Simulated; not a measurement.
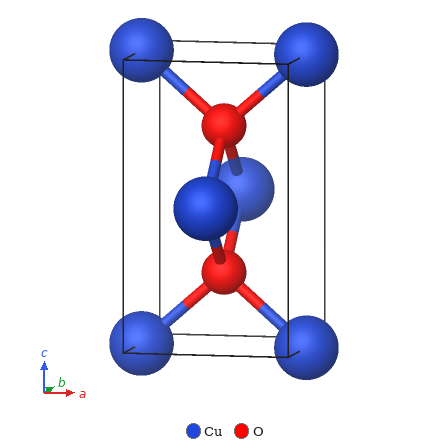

System: CuO, space group Cccm (No. 66). The picture shows the cell.

The given structure:
```xyz
4
Lattice="2.0821 -2.0879 0.0000 2.0821 2.0879 0.0000 0.0000 0.0000 5.1513" Properties=species:S:1:pos:R:3 pbc="T T T"
Cu    1.0411    1.0440    0.0000
Cu    1.0411   -1.0440    2.5756
O     2.0821    0.0000    1.2878
O     2.0821    0.0000    3.8634
```

Calculation: all atoms of one element of a crystal moved along a line, all else fixed, by plane-wave density functional theory with PAW datasets, free energies less that of the undisturbed cell, pressure positive in compression; scalar-relativistic. Level: PBE, no spin polarisation.

- wave cutoff: 420 eV
- k mesh: 16×16×10
- occupations: Gaussian
- smearing width: 0.15 eV
- k shift: (0, 0, 0) (mesh steps)
- start: relaxed
- moved element: Cu
- direction: (0.7071, 0.7071, 0) (Cartesian unit vector)

What does the calculation give for the energy change, force along the direction (sum over moved atoms) and pressure against displacement? The displacement takes the values −0.20, −0.10, 0.00, 0.05, 0.15 Å.

The energy rises on both sides of the starting structure, which is therefore a minimum along this path. The energy change is 0.3632 eV/cell at displacement −0.20 Å and 0.2028 eV/cell at 0.15 Å; the lowest computed point is at displacement 0.00 Å (0.0000 eV/cell), and no other minimum shows. The force along the direction (sum over moved atoms) falls from 3.70 eV/Å at displacement −0.20 Å to −2.72 eV/Å at 0.15 Å, and changes sign near 0.00 Å. The pressure goes from 2.839 GPa at displacement −0.20 Å to 1.574 GPa at 0.15 Å, not monotonically, with a low of 0.006 GPa at 0.00 Å.

| displacement (Å) | energy change (eV/cell) | force along the direction (sum over moved atoms) (eV/Å) | pressure (GPa) |
| --- | --- | --- | --- |
| −0.20 | 0.3632 | 3.70 | 2.839 |
| −0.10 | 0.0899 | 1.80 | 0.701 |
| 0.00 | 0.0000 | 0.00 | 0.006 |
| 0.05 | 0.0225 | −0.90 | 0.181 |
| 0.15 | 0.2028 | −2.72 | 1.574 |

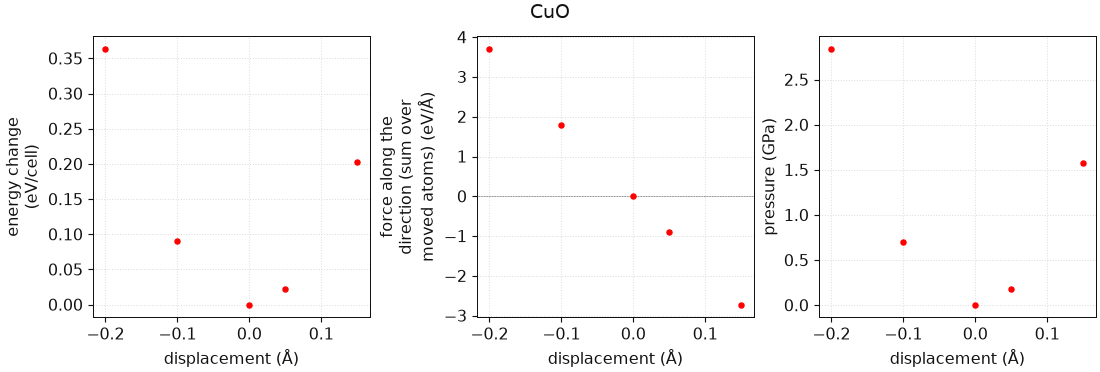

Limits of the calculation: no spin polarisation, a magnetic state may lie lower.

Timing: 5 of the runs behind this (PBE single point; inputs of 4 atoms) took 25 to 92 s of wall time each (median 78 s), on one thread of Arm Neoverse V1. Launch command: `dft run input.yaml --threads 1 --pin off --max-ram 2560MiB --backend cpu --events-out ev --progress --plain --runs-dir out`. The hosts were shared, so the times are rough. The program was a development build.
